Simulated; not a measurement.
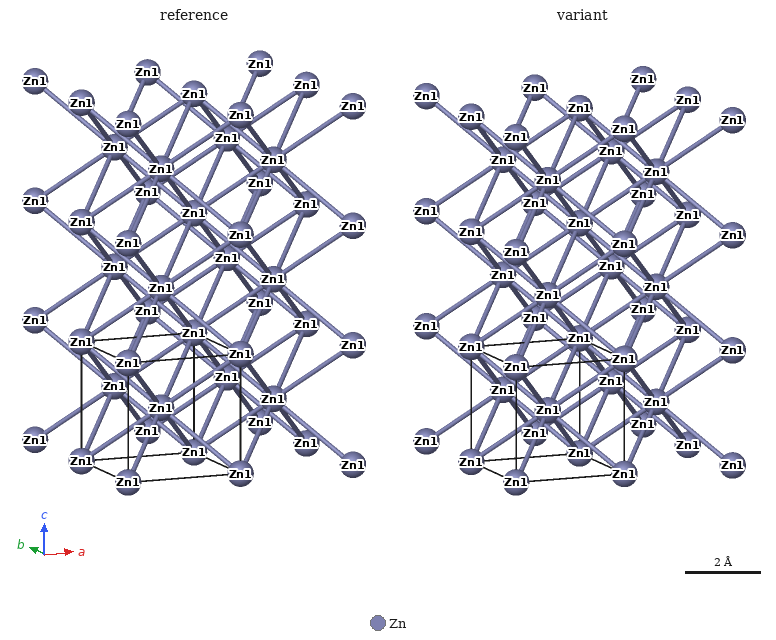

Left: a symmetric starting cell of Zn (made from another compound by putting Zn in place of Mg). Right: the same structure after one change, at the same scale. A ball-and-stick model of the conventional cell (2 times the calculation's cell), repeated 2 × 2 × 3 with one cell outlined, seen slightly off an axis. Lengths and directions refer to the drawn axes.

The calculation used DFT PBEsol, scalar-relativistic, plane waves, PAW. Settings: plane-wave cutoff 420 eV; k-point mesh 18 × 18 × 18; occupations gaussian; smearing width 0.1 eV; no spin polarisation.

What distinguishes the right structure from the left one?

Answer. All lengths are scaled by −3.7 % (volume −10.7 %), the atoms keeping their fractional coordinates. No relaxation follows. The starting cell wasn't computed here and needn't be at equilibrium, so the pressure needn't be due to the change alone.

And its effect?

Answer. The pressure is −5.2 GPa (not all of it need come from the change, since the unchanged cell can be under pressure at this level too). All forces vanish by symmetry. Among the bonded contacts that change: Zn–Zn 2.822 → 2.718 Å. The space group stays Im-3m (No. 229).

Time and hardware: the PBEsol single point behind this took 1.5 s (wall time) on one thread (processor not recorded). Launch command: `dft run input.yaml --threads 1 --pin off --max-ram 1331MiB --backend cpu --events-out ev --progress --plain --runs-dir out`. The program was a development build.
